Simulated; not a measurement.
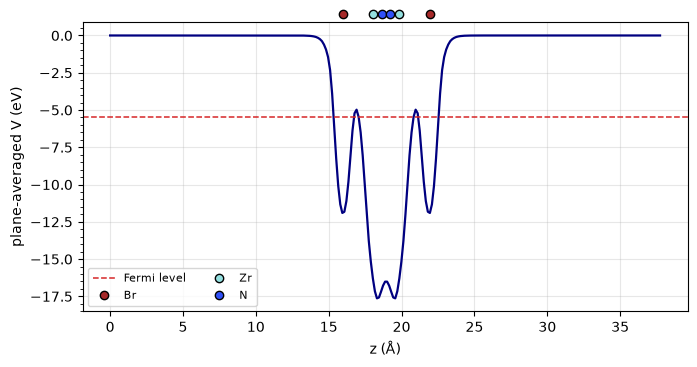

ZrBrN (slab). Plane average of the electrostatic potential energy of an electron across the slab. Circles mark the heights of the atoms.

Computed with DFT PBE+D3(BJ), scalar-relativistic, plane waves, PAW.

In a PAW calculation such maps are meaningful between the atoms, not at the nuclei.

Question: How far above the Fermi level of the calculation is the vacuum level?

Answer: 5.5 eV. The slab has a gap, so where the Fermi level lies in it, or at its edge, is a convention, and this isn't a work function in the metallic sense.

Question: What are the slab's thickness and the vacuum gap?

Answer: The outermost nuclei are 6.0 Å apart, in 6 atomic planes; the rest of the cell's height, 31.9 Å, is vacuum.

The PBE+D3(BJ) single point behind this (6 atoms in its input) took 85 s of wall time on 2 threads (processor not recorded). The program was a development build.
